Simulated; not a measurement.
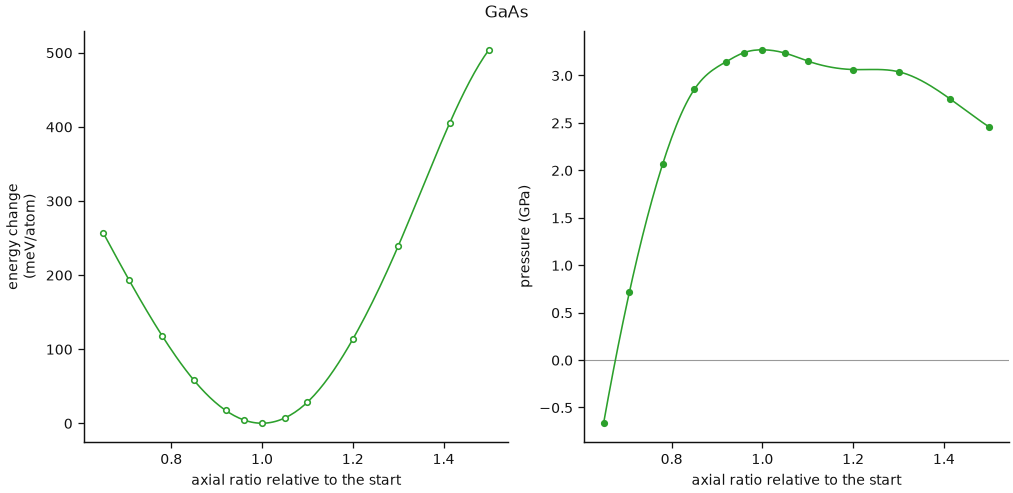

Figure. Energy change and pressure against relative axial ratio for GaAs, space group F-43m (No. 216).

The energy change is 257 meV/atom at relative axial ratio 0.650 and 504 meV/atom at 1.500; the lowest computed point is at relative axial ratio 1.000 (0 meV/atom). The pressure goes from −0.666 GPa at relative axial ratio 0.650 to 2.456 GPa at 1.500, not monotonically, with a high of 3.270 GPa at 1.000, and changes sign near 0.68.

Calculation: deformation of a crystal at fixed volume, lengths along the axis scaled against those across it, fractional coordinates fixed, by plane-wave density functional theory with PAW datasets, free energies less that of the undisturbed cell, pressure positive in compression; scalar-relativistic. Level: PBE, no spin polarisation.

- wave cutoff: 420 eV
- k mesh: 8×8×8
- occupations: Gaussian
- smearing width: 0.05 eV
- k shift: (0, 0, 0) (mesh steps)
- start: as given
- path: tetragonal
- axis direction: (0, 0, 1) (Cartesian unit vector)

The given structure:
```yaml
crystal:
  lattice:
    - [0.00000, 2.82685, 2.82685]
    - [2.82685, 0.00000, 2.82685]
    - [2.82685, 2.82685, 0.00000]
  atoms:
    - { symbol: Ga, position: [0.00000, 0.00000, 0.00000] }
    - { symbol: As, position: [0.75000, 0.75000, 0.75000] }
```

Keep in mind: coarse k mesh; gap closes along the scan on a mesh chosen for the insulator; reference crystal is not relaxed.

Cost: 13 of the runs behind this (PBE single point; inputs of 2 atoms) took 2.9 to 8.1 s of wall time each (median 6 s), on one thread of Intel Xeon at 2.7 GHz. Launch command: `dft run input.yaml --threads 1 --pin off --max-ram 2560MiB --backend cpu --events-out ev --progress --plain --runs-dir out`. The hosts were shared, and the program was a development build.
